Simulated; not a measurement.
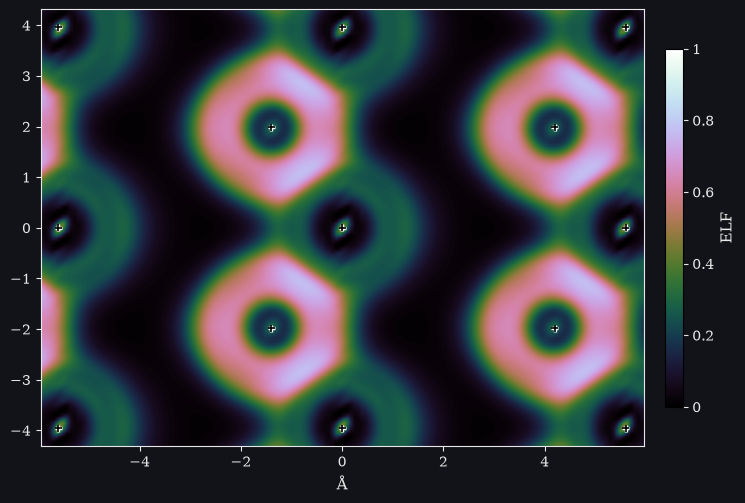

The electron localisation function on a plane through atoms (crosses mark nuclei in the plane).

Computed with DFT LDA, scalar-relativistic, plane waves, PAW.

Candidates:
A. Ga8TeAs7 (cell charge +1, with a compensating background) (cell with a defect), a = 7.92 Å, b = 7.92 Å, c = 7.92 Å, α = 60.00°, β = 60.00°, γ = 60.00°. 
B. GaAs, a = 5.60 Å, b = 5.60 Å, c = 5.60 Å, α = 90.00°, β = 90.00°, γ = 90.00°. Space group F-43m; a cell that goes back to a database of computed crystals (as listed there, or changed since), not necessarily the ambient phase.

> Which candidate gave the map?

Candidate B: GaAs on the (110) plane of the conventional cell, which holds Ga and As. Ga–As (2.43 Å): the ELF peaks at about 0.75 between the atoms; a shared electron pair.

Wall times: LDA cell relaxation (2 atoms), 3.9 s; LDA relaxation (16 atoms), 2 min. They ran on 4 threads of Intel Xeon at 2.1 GHz (Emerald Rapids). Each time covers all that its run computed. The hosts were shared, and the program was a development build.
